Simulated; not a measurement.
Cell and atoms:

```cif
data_structure
_symmetry_space_group_name_H-M 'P 1'
_symmetry_Int_Tables_number 1
_cell_length_a 4.3059
_cell_length_b 8.4767
_cell_length_c 3.0560
_cell_angle_alpha 90.000
_cell_angle_beta 132.863
_cell_angle_gamma 90.000
_cell_volume 81.76
loop_
_atom_site_label
_atom_site_type_symbol
_atom_site_fract_x
_atom_site_fract_y
_atom_site_fract_z
_atom_site_occupancy
Al1 Al 0.00000 0.65485 0.00000 1
Al2 Al 0.50000 0.84515 0.00000 1
Ru1 Ru 0.00000 0.00000 0.00000 1
Al3 Al 0.50000 0.15485 0.00000 1
Al4 Al 0.00000 0.34515 0.00000 1
Ru2 Ru 0.50000 0.50000 0.00000 1
```

Question: Describe what this structure looks like.

Answer: It has the composition Al₂Ru. Space group: C2/m (No. 12). Lattice: base-centred monoclinic. It has 6 atoms to the cell (4 Al, 2 Ru). Every Al atom has five Al and four Ru (2.63 to 2.76 Å to Al, 2.52 to 2.60 Å to Ru) as neighbours. Each Ru is bonded to eight Al in a distorted cubic arrangement at 2.52 to 2.60 Å. Some metal-metal contacts may not be counted. The bonds build a three-dimensional framework.

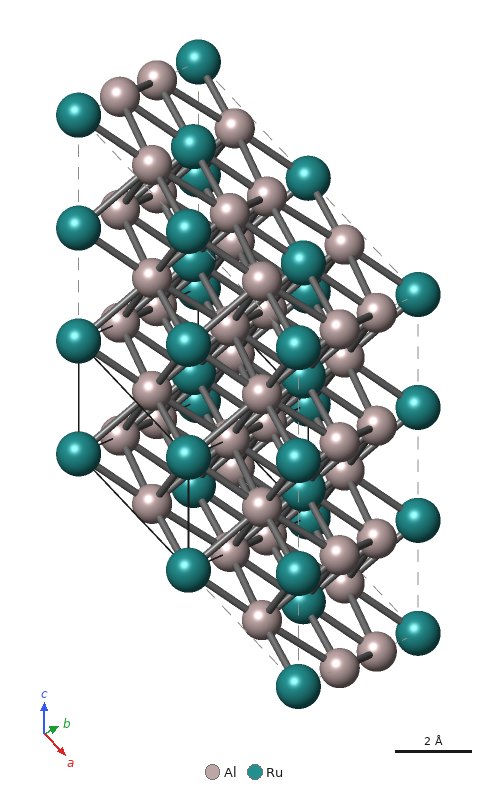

Drawn in the ball-and-stick manner and seen slightly off an axis. A 2×1×3 array of cells is drawn; the conventional unit cell has the solid edges. Colours: aluminium light grey, ruthenium teal.

Provenance: a structure listed in the Materials Project. The cell was then strained or its atoms displaced on purpose. A calculation with the program used it as input.

At this level of theory the cell isn't at rest (forces up to 0.6 eV/Å), so its distances can differ from those at equilibrium, the more so the softer the solid.

Timing: the PBEsol single point behind this (3 atoms in its input) took 16 s of wall time on one thread (processor not recorded). The command was `dft run input.yaml --threads 1 --pin off --max-ram 1331MiB --backend cpu --events-out ev --progress --plain --runs-dir out`. The program was a development build.
